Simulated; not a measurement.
Structure data:

```
Ca F
1.0
     3.47576    0.00000    0.00000
     0.00000    4.04540    0.00000
     0.00000    0.00000    5.77515
Ca F
2 4
Direct
  0.00000 0.14416 0.70220
  0.00000 0.85584 0.20220
  0.50000 0.09140 0.97979
  0.00000 0.63299 0.85101
  0.00000 0.36701 0.35101
  0.50000 0.90860 0.47979
```

> Summarise the structure in words.

Formula: CaF2. The atoms follow space group Pmc2_1 (No. 26); the Bravais lattice is primitive orthorhombic. The cell comprises 2 formula units: 2 Ca, 4 F. Each Ca atom is coordinated by seven F at 2.16 to 2.37 Å. F takes two kinds of site: 2b with four Ca at 2.36 to 2.37 Å; 2a with three Ca at 2.16 to 2.24 Å. The bonds build a three-dimensional framework.

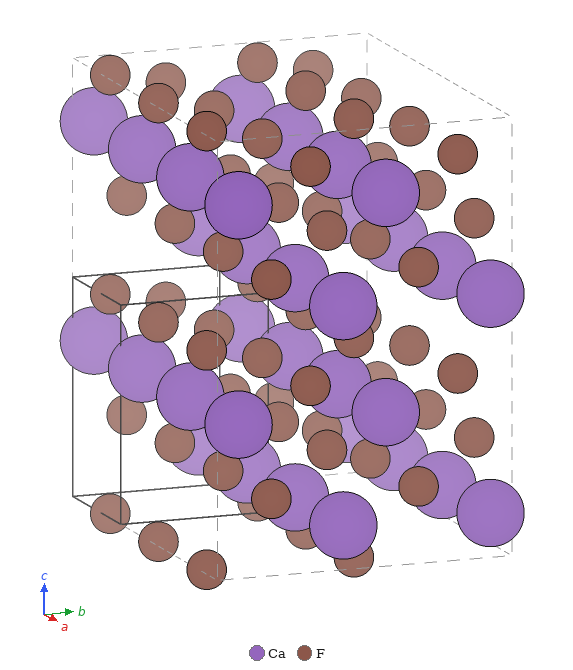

Structure drawing (spheres-only), viewed slightly off an axis. Shown are 3×2×2 repeats of the conventional unit cell, one of them outlined in solid lines. Colours: calcium purple, fluorine brown.

The structure comes from a structure listed in the Materials Project. The cell was then strained or its atoms displaced on purpose. It was run through an electronic-structure code as a DFT input.

The LDA single point behind this (6 atoms in its input) took 29 s on one thread of Intel Xeon at 2.5 GHz (Skylake/Cascade Lake), with a peak memory of 0.38 GiB. Command: `dft run input.yaml --threads 1 --pin off --max-ram 2560MiB --backend cpu --events-out ev --progress --plain --runs-dir out`. The host was shared, so the time is rough. The program was a development build.
